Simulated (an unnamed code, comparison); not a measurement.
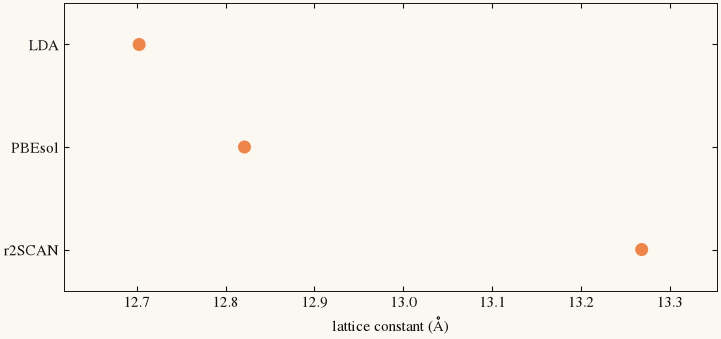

The plot gives the lattice constant c (I4/mmm, standard setting) of PdBi₂ (tetragonal beta phase, layered), space group I4/mmm (No. 139) by several levels of theory; the measured value is left out.

How it was computed, with the unnamed code: density functional and related methods for the ideal system with static nuclei, beside a published experiment.

```tsv
setting	value
measurement temperature	300 K
```

The measurement: X-ray diffraction; melt-grown single crystal quenched from 450 C.

Settings: LDA: 420 eV, k mesh 18×18×18, own relaxed cell; PBEsol: 420 eV, k mesh 20×20×20, own relaxed cell; r2SCAN: 500 eV, k mesh 18×18×18, own relaxed cell.

What does the experiment give, and which level comes nearest?

The measured value is 12.963 ± 0.003 Å. Nearest: PBEsol. From nearest to farthest: PBEsol 12.82 (−1.1 %); LDA 12.70 (−2.0 %); r2SCAN 13.27 (+2.4 %) (values in Å). The measurement lies within the span of the levels.

Caveats: about the measurement: derived from X-ray diffraction of crystals quenched from 450°C; about the measurement and the calculation: same c axis of the same I4/mmm cell, measured at 300 K against static nuclei.

Notes kept with the whole set of runs made for this paper; some concern runs or levels that aren't shown here:
- Cells, moduli and phonons were computed without spin-orbit coupling.
- The levels differ in their occupations: smearing of 0.1 eV for LDA; smearing of 0.15 eV for PBEsol, r2SCAN.
- No plain PBE (with or without D3, U or spin-orbit coupling) level is shown for this crystal: those runs are withheld from this collection, and values built on them are left out with them.

Wall time of the runs with 3 atoms in the input, where recorded: r2SCAN single point, 7.7 s on 2 threads; LDA single point, 9.2 s on one thread; PBEsol cell relaxation, 69 s on 4 threads; LDA cell relaxation, 5.1 min on one thread; r2SCAN cell relaxation (2 runs), 4.1 to 9 min each on 2 threads. They ran on various AMD EPYC and Intel Xeon processors. The times give a sense of scale, and aren't a controlled comparison. The hosts were shared, so the times are rough. The unnamed code was a development build.
